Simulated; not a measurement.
The structure in question:

```xyz
8
Lattice="5.5000 0.0000 0.0000 0.0000 5.5000 0.0000 0.0000 0.0000 5.6100" Properties=species:S:1:pos:R:3 pbc="T T T"
O     2.7500    0.0000    0.0000
O     0.0000    2.7500    0.0000
O     0.0000    0.0000    2.8050
Ba    0.0000    0.0000    0.0000
O     2.7500    2.7500    2.8050
Ba    2.7500    2.7500    0.0000
Ba    2.7500    0.0000    2.8050
Ba    0.0000    2.7500    2.8050
```

What would you see if this were drawn?

Answer. Composition: BaO. Strictly the space group is I4/mmm (No. 139, within 0.01 Å). It is a distorted form of a face-centred cubic structure, space group Fm-3m (No. 225) within 0.25 Å: rock salt (NaCl type). It has 8 atoms to the cell (4 Ba, 4 O). Each O atom is coordinated by six Ba in an octahedral arrangement at 2.75 to 2.81 Å. Ba bonds to six O in an octahedral arrangement at 2.75 to 2.81 Å. The bonds build a three-dimensional framework.

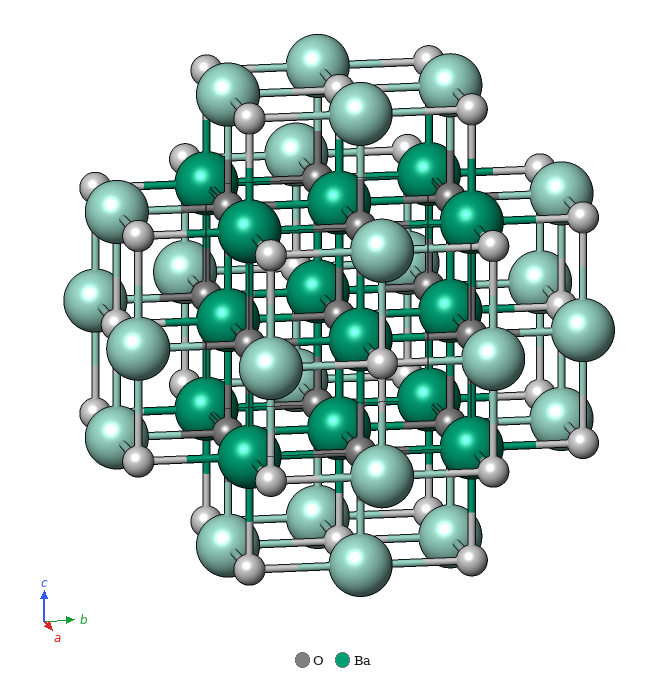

Ball-and-stick representation of a periodic structure, projected slightly off an axis. The box is the drawn cell (a repeat of the simulation cell); atoms on or close to its faces, edges and corners are drawn wherever they repeat. Atoms just outside the outline that bond to atoms inside are added, in fainter colours. Colours: barium teal, oxygen grey.

The structure comes from a structure as deposited in the Crystallography Open Database. The cell was then strained or its atoms displaced on purpose. It was run through an electronic-structure code as a DFT input.

The run behind this (2 atoms in its input) took 18 s of wall time on one thread of Arm Neoverse V1, with a peak memory of 0.34 GiB. Launch command: `dft run input.yaml --threads 1 --pin off --max-ram 3072MiB --backend cpu --events-out ev --progress --plain --runs-dir out`. The host was shared with other jobs. The program was a development build.
